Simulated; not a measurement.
HgC2S2N2

Input

```
crystal:
  lattice:
    - [5.4385184092, -2.002930536, -0.0200921642]
    - [5.4385184092, 2.002930536, -0.0200921642]
    - [-0.6157862399, 0.0, 6.3877960643]
  atoms:
    - { symbol: Hg, position: [0.0, 0.0, 0.0] }
    - { symbol: C, position: [0.2663417823, 0.2663417823, 0.2217823881] }
    - { symbol: C, position: [0.7336582177, 0.7336582177, 0.7782176119] }
    - { symbol: S, position: [0.1337315921, 0.1337315921, 0.3279365218] }
    - { symbol: S, position: [0.8662684079, 0.8662684079, 0.6720634782] }
    - { symbol: "N", position: [0.3626253135, 0.3626253135, 0.1527387854] }
    - { symbol: "N", position: [0.6373746865, 0.6373746865, 0.8472612146] }
basis:
  ecutwfc: 420
kpoints:
  mp_grid: { grid: [6, 6, 4] }
hamiltonian:
  xc: pbe
  dispersion: d3bj
scf:
  occupations: { method: gaussian, width: 0.02 }
output:
  forces: true
  stress: true
  eigenvalues: true
  write_density: true
  write_potential: true
  elf: true
  volumetric_format: npy
relax:
  adjacent_minimum: "off"
  f_tol: 0.02
  max_steps: 70
  cell: { stress_tol: 0.03 }
```

Command:

```sh
dft run input.yaml --threads 2 --pin off --max-ram 5120MiB --backend cpu --events-out ev --progress --plain --runs-dir out
```

Below, planes, directions and counts refer to the conventional cell (a = 10.88 Å, b = 4.01 Å, c = 6.44 Å, α = 90.00°, β = 95.89°, γ = 90.00°).

The fields are those of the relaxed geometry.

Space group C2/m.

These are results of DFT PBE+D3(BJ), scalar-relativistic, plane waves, PAW, not measurements.

The density is the valence pseudo-density of a PAW calculation; it isn't the true density close to the nuclei.

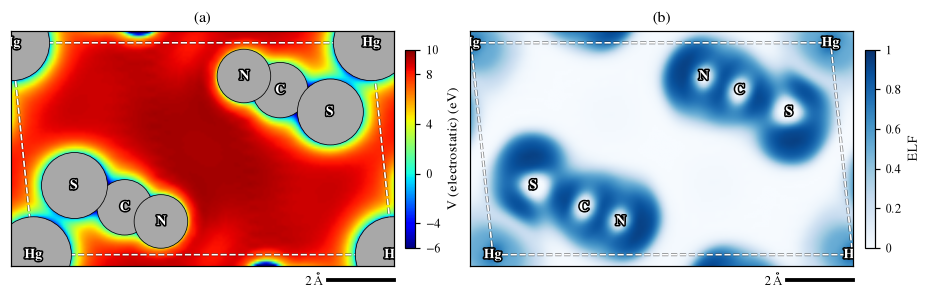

Figure 1. (a) electrostatic potential energy of an electron; (b) electron localisation function on the (010) plane of the conventional cell. Grey discs cover the atomic cores in the potential map.

Question: What do the fields say about this system?

Answer:
- The plane passes through Hg, C, S and N nuclei.
- C–N (1.18 Å): the ELF peaks at about 0.85 between the atoms (inside overlapping PAW spheres, so only a guide) (a multiple bond).
- C–S (1.66 Å): the ELF peaks at about 0.90 between the atoms: a covalent bond.
- Hg–S (2.43 Å): the ELF peaks at about 0.85 in the valence shell of S, 0.8 Å from its nucleus, and is about 0.40 at the midpoint.
- The ELF also peaks beside N and S, away from the bonds: lone-pair regions.
- The features right at Hg lie inside the PAW spheres, where the map follows smoothed inner orbitals and isn't to be read closely.
- Outside the cores the potential energy rises away from the atoms and is highest about 2.1 Å from the nearest atoms; its zero is arbitrary.

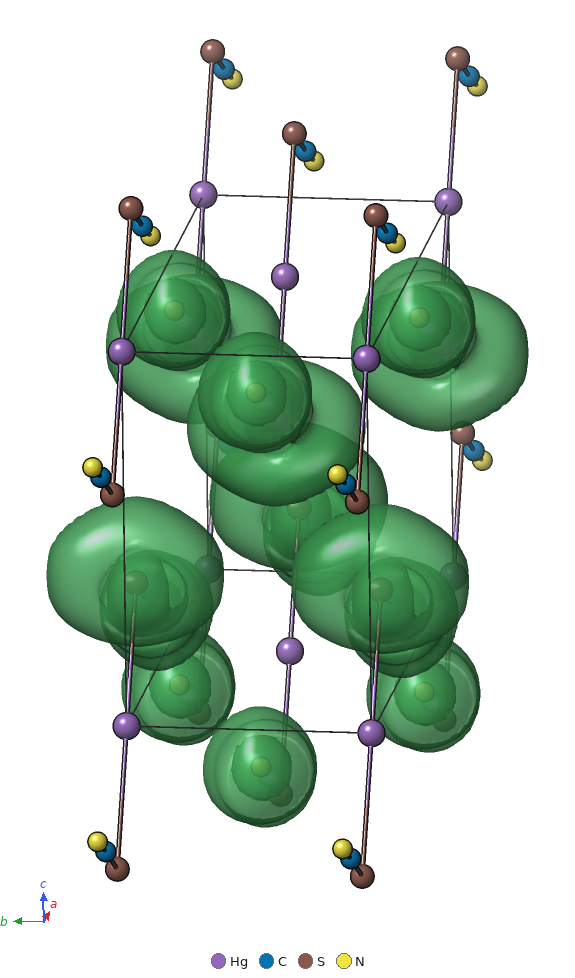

Figure 2. Isosurface of the electron localisation function at 0.7 (green), seen at an oblique angle. Core shells and regions of very low density are left out. Sticks mark near contacts.

Question: What do the ELF domains correspond to?

Answer: The ELF exceeds this value in four regions on N in which the atom's valence shell and bonds are merged and four regions on S in which the atom's valence shell and bonds are merged, counted in one cell of 14 atoms. Regions shared between cells count once.

Question: Does the calculation make it a metal, or give it a gap?

Answer: It is gapped, with a Kohn–Sham gap of 2.2 eV at the computed k-points, an upper bound to the gap of this method.

The PBE+D3(BJ) cell relaxation behind this (7 atoms in its input) needed 43 s of wall time on 2 threads of Arm Neoverse V2, with a peak memory of 0.53 GiB. The host was shared with other jobs. The program was a development build.
